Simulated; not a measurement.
Structure data:

```
Pb O
1.0
     4.95770    0.00000    0.00000
     0.00000    4.95770    0.00000
     0.00000    0.00000    3.38790
Pb O
2 4
Direct
  0.00000 0.00000 0.00000
  0.50000 0.50000 0.50000
  0.30720 0.30720 0.00000
  0.19280 0.80720 0.50000
  0.69280 0.69280 0.00000
  0.80720 0.19280 0.50000
```

Describe what this structure looks like.

The solid is PbO$_{2}$. Symmetry: P4_2/mnm (No. 136), primitive tetragonal lattice. It belongs to the family called rutile. One cell contains 2 Pb, 4 O, 6 atoms in all. The Pb atoms are each bonded to six O in a distorted octahedral arrangement at 2.15 to 2.17 Å. Each O atom is coordinated by three Pb at 2.15 to 2.17 Å. The bonds build a three-dimensional framework.

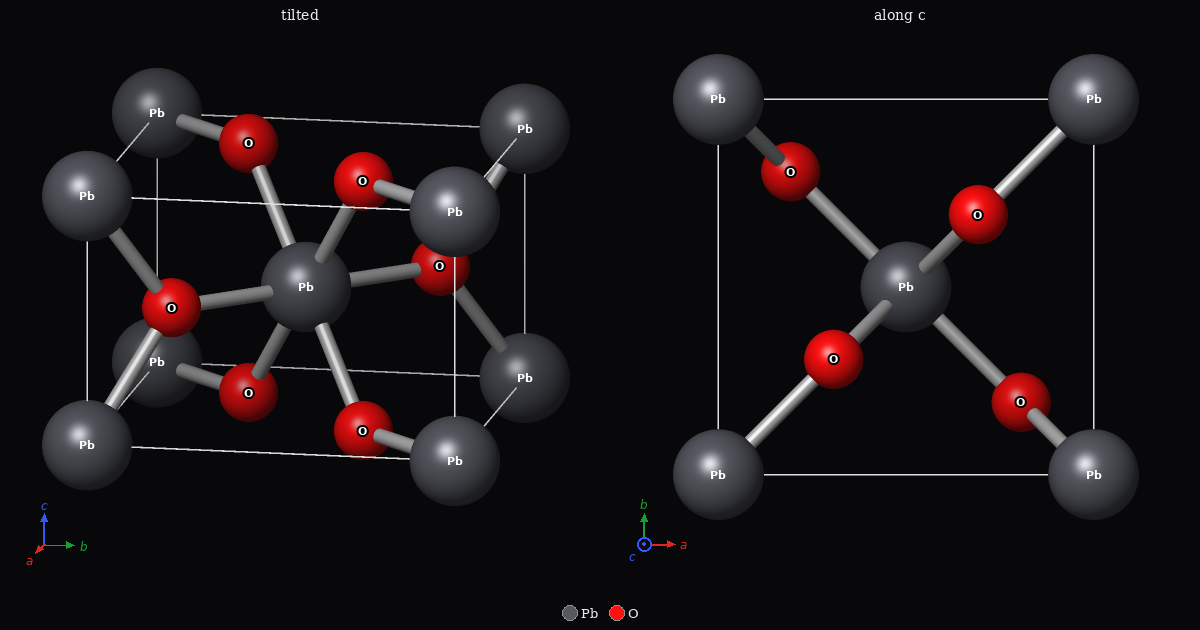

A ball-and-stick picture of a crystal structure, seen slightly off an axis and along the c axis. The conventional unit cell is drawn as a box. Colours: lead dark grey, oxygen red.

Its origin is a structure as deposited in the Crystallography Open Database. Earlier steps of the study, as a rule a relaxation of our own, may have changed the cell and positions, so they can lie some per cent off the listed ones. It was run through an electronic-structure code as a DFT input.

Run time: a run of the PBEsol single point behind this (6 atoms in its input) needed 5.3 s of wall time on one thread of Arm Neoverse V1, with a peak memory of 0.33 GiB. Launch command: `dft run input.yaml --threads 1 --pin off --max-ram 2560MiB --backend cpu --events-out ev --progress --plain --runs-dir out`. The host was shared, so the time is rough. The program was a development build.
